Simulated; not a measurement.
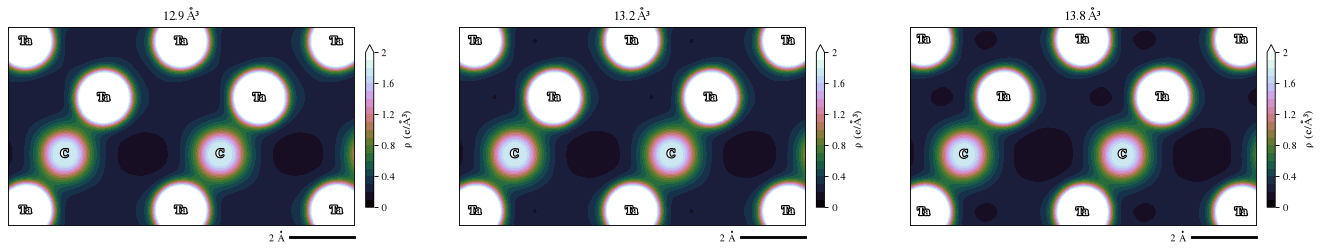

Ta$_{2}$C. The valence electron density of cells scaled evenly to different volumes (given per atom above each panel), on the (110) plane of each (indices in the axes of the cell below), at one length scale and on one colour scale.

These are results of an electronic-structure code, Kohn-Sham DFT of a periodic cell, PBEsol, built-in PAW, not measurements.

The density is the valence pseudo-density of a PAW calculation; it isn't the true density close to the nuclei.

The largest cell:

```yaml
crystal:
  lattice:
    - [3.16682, 0.00000, 0.00000]
    - [-1.58341, 2.74254, 0.00000]
    - [0.00000, 0.00000, 5.04341]
  atoms:
    - { symbol: Ta, position: [0.66667, 0.33333, 0.74799] }
    - { symbol: Ta, position: [0.33333, 0.66667, 0.25201] }
    - { symbol: C, position: [0.00000, 0.00000, 0.00000] }
```

| volume (Å³/atom) | Ta–C contact in the plane (Å) | ρ at its midpoint (e/Å³) | pressure (GPa) | 
| --- | --- | --- | --- |
| 12.95 | 2.139 | 0.695 | 16.4 | 
| 13.22 | 2.154 | 0.674 | 9.2 | 
| 13.50 | 2.169 | ? | ? | 
| 13.77 | 2.184 | 0.635 | −3.1 | 
| 14.60 | 2.227 | 0.584 | −17.4 | 

> Estimate the missing row, and compare with the calculation.

Over the known rows ln ρ falls by 1.97 per Å of Ta–C distance (a least-squares line), which gives 0.655 e/Å³ at 2.169 Å; the calculation gives 0.654 e/Å³. For the pressure, a straight line in volume between the neighbouring rows gives 2.9 GPa; the calculation gives 2.7.

Wall times with 3 atoms in the input: PBEsol single point (4 runs), 5.7 to 10 s each; PBEsol band structure, 21 s. They ran on one thread of Intel Xeon at 2.3 GHz. Launch command: `dft run input.yaml --threads 1 --pin off --max-ram 3584MiB --backend cpu --events-out ev --progress --plain --runs-dir out`. Each time covers all that its run computed. The hosts were shared, and the program was a development build.
